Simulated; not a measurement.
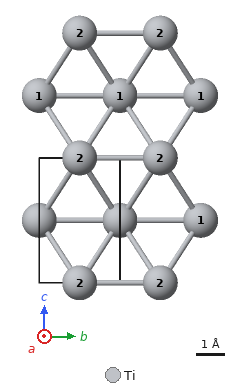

This is the input geometry for a relaxation of solid Ti (set up in I4/mmm) (coarse preliminary run). A ball-and-stick model of the cell of the calculation, repeated 1 × 2 × 2 with one cell outlined, seen along the a axis.

Case: 2 of 2 H taken out, relaxed.

The calculation used DFT r2SCAN, scalar-relativistic, plane waves, PAW.

Input file:
```yaml
crystal:
  lattice:
    - [2.9463072425, 0.0, 0.0]
    - [0.0, 2.9463072425, 0.0]
    - [0.0, 0.0, 4.5587340489]
  atoms:
    - { symbol: Ti, position: [0.5, 0.0, 0.5] }
    - { symbol: Ti, position: [0.0, 0.5, 0.0] }
basis:
  ecutwfc: 500
kpoints:
  mp_grid: { grid: [6, 6, 4] }
hamiltonian:
  xc: r2scan
scf:
  occupations: { method: gaussian, width: 0.1 }
output:
  forces: true
  stress: true
  eigenvalues: true
relax:
  adjacent_minimum: "off"
  f_tol: 0.0325
  max_steps: 70
  cell: { stress_tol: 0.24 }
```

Command:
```bash
dft run input.yaml --threads 2 --pin off --max-ram 5120MiB --backend cpu --events-out ev --progress --plain --runs-dir out
```

Q: Where does the relaxation end?

A: The energy falls by 111 meV per atom in 7 accepted moves (11 points after the start). All forces vanish by symmetry, so only the cell relaxes. The pressure goes from −11.99 to −0.07 GPa. The line search rejected the trial steps at points 5, 7, 9 of the run, counted from 0. At 1 point the geometry stayed and the basis and grid were re-selected for the new cell (energy shift of 1.0 meV per atom at most each time). The atoms keep their places relative to the cell (all moves are under 0.005 Å). The volume changes by −12.0 %, with a = b 2.946 → 2.915 Å (−1.1 %), c 4.559 → 4.100 Å (−10.1 %). Among the contacts that change: Ti1–Ti2 3.088 → 2.907 Å, Ti1–Ti1 2.946 → 2.915 Å. The space group, which depends on the tolerance, stays I4/mmm (No. 139).

The end point in the same view:

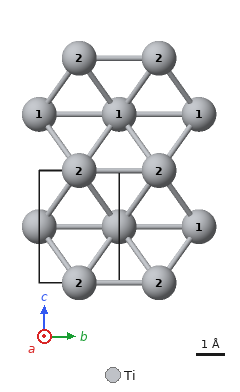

Timing: the r2SCAN cell relaxation behind this (2 atoms in its input) took 22 s (wall time) on 2 threads of Arm Neoverse V1, with a peak memory of 0.4 GiB. The host was shared, so the time is rough. The program was a development build.
